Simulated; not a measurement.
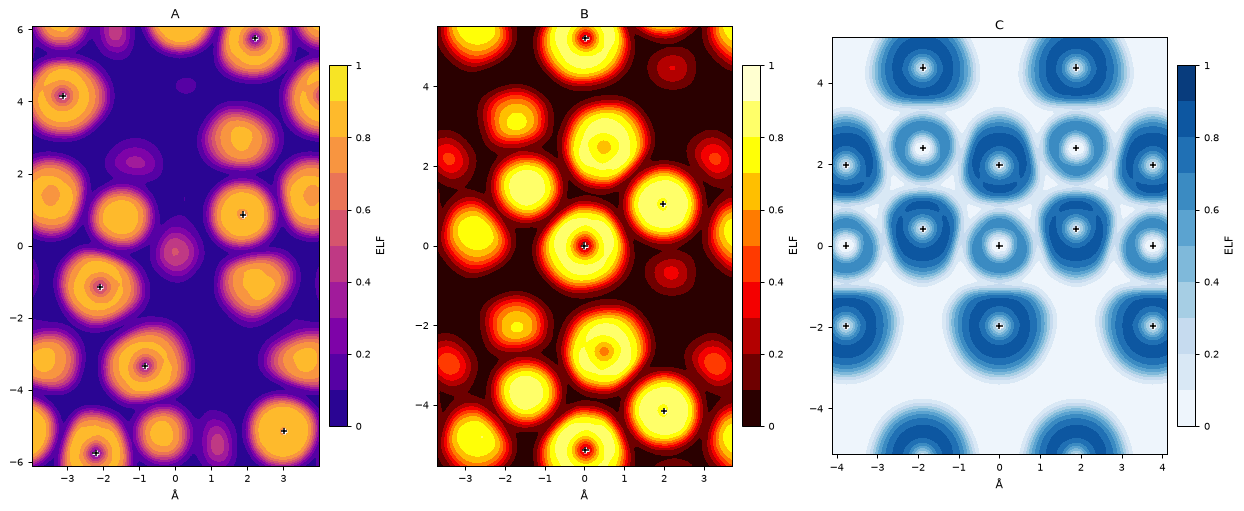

The ELF of 3 systems, each on a plane through atoms (crosses mark nuclei in the plane).

All numbers below come from DFT PBEsol, scalar-relativistic, plane waves, PAW.

System 1: Hf7ScO16 (cell charge −1, with a compensating background) (cell with a defect), the (011) plane of the calculation cell. 

System 2: LuHf7O16 (cell with a defect), the (101) plane of the calculation cell. Spin-polarised.

```yaml
crystal:
  lattice:
    - [4.21728, 0.00000, 5.19497]
    - [-5.09568, 5.17706, 0.00192]
    - [-5.09568, -5.17706, 0.00192]
  atoms:
    - { symbol: Lu, position: [0.70764, 0.94575, 0.48142] }
    - { symbol: Hf, position: [0.70996, 0.44516, 0.98586] }
    - { symbol: Hf, position: [0.79361, 0.01541, 0.05610] }
    - { symbol: Hf, position: [0.79089, 0.51932, 0.55778] }
    - { symbol: Hf, position: [0.29165, 0.55618, 0.01491] }
    - { symbol: Hf, position: [0.29238, 0.05919, 0.51615] }
    - { symbol: Hf, position: [0.20838, 0.48485, 0.44344] }
    - { symbol: Hf, position: [0.20861, 0.98535, 0.94182] }
    - { symbol: O, position: [0.99184, 0.14306, 0.39094] }
    - { symbol: O, position: [0.98137, 0.63812, 0.89664] }
    - { symbol: O, position: [0.50942, 0.59205, 0.35679] }
    - { symbol: O, position: [0.52322, 0.10843, 0.86150] }
    - { symbol: O, position: [0.01697, 0.36286, 0.10222] }
    - { symbol: O, position: [0.02791, 0.86064, 0.60831] }
    - { symbol: O, position: [0.47645, 0.89287, 0.12549] }
    - { symbol: O, position: [0.48300, 0.40261, 0.64560] }
    - { symbol: O, position: [0.32774, 0.79881, 0.46812] }
    - { symbol: O, position: [0.34234, 0.30322, 0.96901] }
    - { symbol: O, position: [0.15555, 0.52551, 0.69652] }
    - { symbol: O, position: [0.16183, 0.02619, 0.19702] }
    - { symbol: O, position: [0.66131, 0.69654, 0.03638] }
    - { symbol: O, position: [0.65345, 0.20526, 0.53181] }
    - { symbol: O, position: [0.84581, 0.96651, 0.81234] }
    - { symbol: O, position: [0.83865, 0.46612, 0.30383] }
```

System 3: TiO2, the (100) plane of the conventional cell. Space group I4₁/amd; a structure from a database of computed crystals, not necessarily the ambient phase; computed without spin polarisation.

Match each panel to its system.

Answer. Panel A is system 2, LuHf7O16: the plane holds Lu, Hf and O. Panel B is system 1, Hf7ScO16: the plane holds Hf and O. Panel C is system 3, TiO2: the plane holds Ti and O. Ti–O (1.93 Å): the ELF peaks at about 0.80 in the valence shell of O, 0.6 Å from its nucleus, and is about 0.20 at the midpoint; no localised pair shows between them.

Wall times: PBEsol cell relaxation (6 atoms), 21 s on 8 threads of Arm Neoverse N1; PBEsol relaxation (2 runs, 24 atoms), 21 s to 1.7 min each on 8 threads of Arm Neoverse V2. Launch command: `dft run input.yaml --threads 8 --pin off --max-ram 16384MiB --backend cpu --events-out ev --progress --plain --runs-dir out`. The times give a sense of scale, and aren't a controlled comparison. The hosts were shared with other jobs. The program was a development build.
